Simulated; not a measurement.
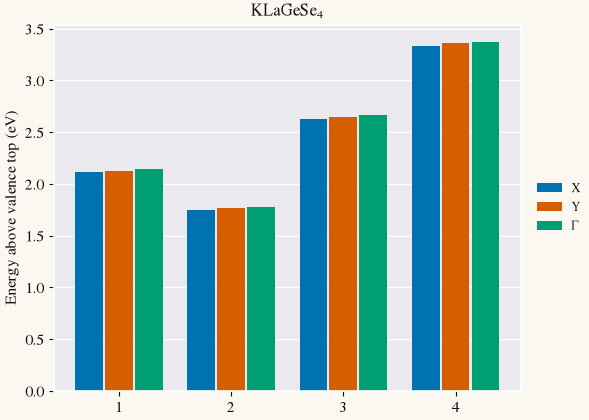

Lowest conduction level at each named k point, counted from the valence-band top at Γ, by several methods on one cell of KLaGeSe₄, space group P2_1 (No. 4), 14 atoms in the cell, relaxed with r2SCAN; a = 6.96 Å, b = 7.12 Å, c = 9.05 Å, α = 90.00°, β = 107.58°, γ = 90.00°. All runs are without spin-orbit coupling and carry no moments. In reduced coordinates of the cell that was run, X is (−0.5, 0, 0) and Y is (0, 0, 0.5).

> Which column is which method? They are HSE06, PBE, r2SCAN and PBE0.

1 is r2SCAN; 2 is PBE; 3 is HSE06; 4 is PBE0.

| method | program | X (eV) | Y (eV) | Γ (eV) |
| --- | --- | --- | --- | --- |
| PBE | unnamed code | 1.75 | 1.77 | 1.78 |
| r2SCAN | unnamed code | 2.11 | 2.12 | 2.14 |
| HSE06 | unnamed code | 2.63 | 2.65 | 2.67 |
| PBE0 | unnamed code | 3.33 | 3.36 | 3.37 |

> Does HSE06 shift these levels rigidly from PBE?

The shifts are +0.88 eV at X, +0.88 eV at Y and +0.89 eV at Γ, and at points that aren't plotted +0.95 eV (Z), +0.98 eV (D), +0.86 eV (C), +1.04 eV (A) and +1.08 eV (E): over the named points that both runs hold, a spread of 0.22 eV on a mean of 0.94 eV, so one shift describes them only roughly.

Settings. PBE: built-in PAW set, 4×4×4 k mesh, 420 eV cutoff, Fermi-Dirac smearing of 0.02 eV. r2SCAN: built-in PAW set, 4×4×4 k mesh, 500 eV cutoff, fixed occupations. HSE06: built-in PAW set, 2×2×2 k mesh, 420 eV cutoff, fixed occupations. PBE0: built-in PAW set, 2×2×2 k mesh, 420 eV cutoff, fixed occupations.

Spin-orbit coupling is left out, which matters for Se and Ge. The cell comes from a database of computed structures, and whether it is the stable form of this composition wasn't checked. r2SCAN, HSE06 and PBE0: the PAW data sets were made with another functional. PBE and r2SCAN: semilocal functionals put the empty 4f levels of La too low. LDA, GGA and most meta-GGA functionals understate gaps. HSE06 and PBE0: the k mesh is coarse, so the values aren't converged, least of all with exact exchange. In reduced coordinates of the cell that was run, Z is (0, 0.5, 0), D is (0, 0.5, 0.5), C is (−0.5, 0, 0.5), A is (−0.5, 0.5, 0) and E is (−0.5, 0.5, 0.5).

Wall times with 14 atoms in the input: r2SCAN single point, 22 s; PBE band structure, 29 s; PBE0 single point, 2 min; HSE06 single point, 2.5 min. They ran on one NVIDIA H100 GPU, with 2 threads of AMD EPYC 7R13 (Zen 3). Each time covers all that its run computed. The hosts were shared with other jobs. The program was a development build.
